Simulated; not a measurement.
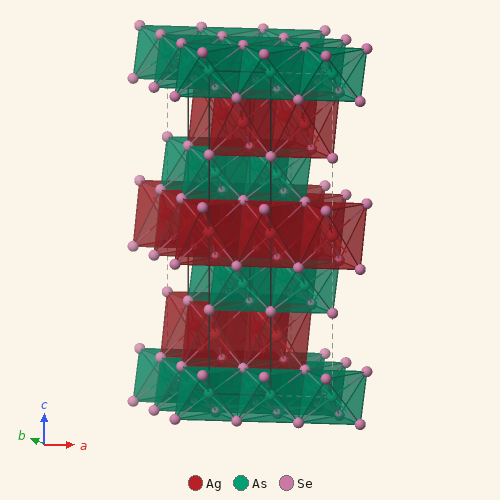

Polyhedra are drawn about Ag and As (bonds: Ag–Se below 3.3 Å and As–Se below 3 Å); other atoms are plain spheres.

AgAsSe2 (space group R-3m, No. 166): a calculation's input that goes back to an entry of the Crystallography Open Database (an earlier step may have relaxed or displaced it).

What figure surrounds each Ag or As atom, and what does it share with the other drawn polyhedra?

Ag: AgSe6 octahedron, sharing edges with twelve neighbours and corners with six neighbours; As: AsSe6 octahedron, sharing corners with six neighbours and edges with twelve neighbours.

How do these polyhedra hang together as a whole?

They form a three-dimensional framework of corner- and edge-sharing octahedra.

Time and hardware: the PBE single point behind this (4 atoms in its input) was stopped at its time limit after 47 s of wall time on one thread (processor not recorded). The program was a development build.
